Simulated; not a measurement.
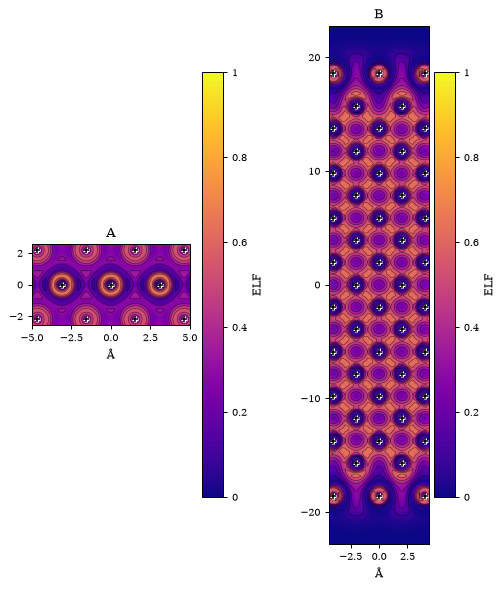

The electron localisation function of 2 systems, each on a plane through atoms (crosses mark nuclei in the plane).

All numbers below come from an electronic-structure code, DFT LDA, scalar-relativistic, plane waves, PAW.

System 1: NaAl$_{18}$ (slab), the (100) plane of the calculation cell, a cut from vacuum to vacuum. 

```cif
data_structure
_symmetry_space_group_name_H-M 'P 1'
_symmetry_Int_Tables_number 1
_cell_length_a 4.0500
_cell_length_b 4.0500
_cell_length_c 56.4500
_cell_angle_alpha 90.000
_cell_angle_beta 90.000
_cell_angle_gamma 90.000
_cell_volume 925.92
loop_
_atom_site_label
_atom_site_type_symbol
_atom_site_fract_x
_atom_site_fract_y
_atom_site_fract_z
_atom_site_occupancy
Na1 Na 0.00000 0.00000 0.17092 1
Al1 Al 0.50000 0.50000 0.18986 1
Al2 Al 0.50000 0.00000 0.22149 1
Al3 Al 0.00000 0.50000 0.22149 1
Al4 Al 0.50000 0.50000 0.25705 1
Al5 Al 0.00000 0.00000 0.25615 1
Al6 Al 0.50000 0.00000 0.29147 1
Al7 Al 0.00000 0.50000 0.29147 1
Al8 Al 0.50000 0.50000 0.32637 1
Al9 Al 0.00000 0.00000 0.32621 1
Al10 Al 0.50000 0.00000 0.36087 1
Al11 Al 0.00000 0.50000 0.36087 1
Al12 Al 0.00000 0.00000 0.39570 1
Al13 Al 0.50000 0.50000 0.39572 1
Al14 Al 0.50000 0.00000 0.43045 1
Al15 Al 0.00000 0.50000 0.43045 1
Al16 Al 0.50000 0.50000 0.46519 1
Al17 Al 0.00000 0.00000 0.46522 1
Al18 Al 0.50000 0.00000 0.50000 1
Al19 Al 0.00000 0.50000 0.50000 1
Al20 Al 0.00000 0.00000 0.53478 1
Al21 Al 0.50000 0.50000 0.53481 1
Al22 Al 0.50000 0.00000 0.56955 1
Al23 Al 0.00000 0.50000 0.56955 1
Al24 Al 0.00000 0.00000 0.60430 1
Al25 Al 0.50000 0.50000 0.60428 1
Al26 Al 0.50000 0.00000 0.63913 1
Al27 Al 0.00000 0.50000 0.63913 1
Al28 Al 0.50000 0.50000 0.67363 1
Al29 Al 0.00000 0.00000 0.67379 1
Al30 Al 0.50000 0.00000 0.70853 1
Al31 Al 0.00000 0.50000 0.70853 1
Al32 Al 0.50000 0.50000 0.74295 1
Al33 Al 0.00000 0.00000 0.74385 1
Al34 Al 0.50000 0.00000 0.77851 1
Al35 Al 0.00000 0.50000 0.77851 1
Na2 Na 0.00000 0.00000 0.82908 1
Al36 Al 0.50000 0.50000 0.81014 1
```

System 2: TiPd, the (11̄0) plane of the conventional cell. Space group Pm-3m; computed without spin polarisation.

```
Ti Pd
1.0
     3.10202    0.00000    0.00000
     0.00000    3.10202    0.00000
     0.00000    0.00000    3.10202
Ti Pd
1 1
Cartesian
  1.5510 1.5510 1.5510
  0.0000 0.0000 0.0000
```

Question: Which map belongs to which system?

Answer: Panel A is system 2, TiPd: the plane holds Ti and Pd. Ti–Pd (2.69 Å): the ELF is about 0.25 at the midpoint: no localised pair shows between them. Panel B is system 1, NaAl$_{18}$: the plane holds Na and Al. Al–Al (2.82 Å): the ELF peaks at about 0.65 between the atoms.

Wall times: LDA cell relaxation (2 atoms), 34 s on one thread; LDA relaxation (38 atoms), 6.3 min on 8 threads. They ran on Arm Neoverse V1. Launch command of the longer: `dft run input.yaml --threads 8 --pin off --max-ram 20480MiB --backend cpu --events-out ev --progress --plain --runs-dir out`. Each time covers all that its run computed. The hosts were shared with other jobs. The program was a development build.
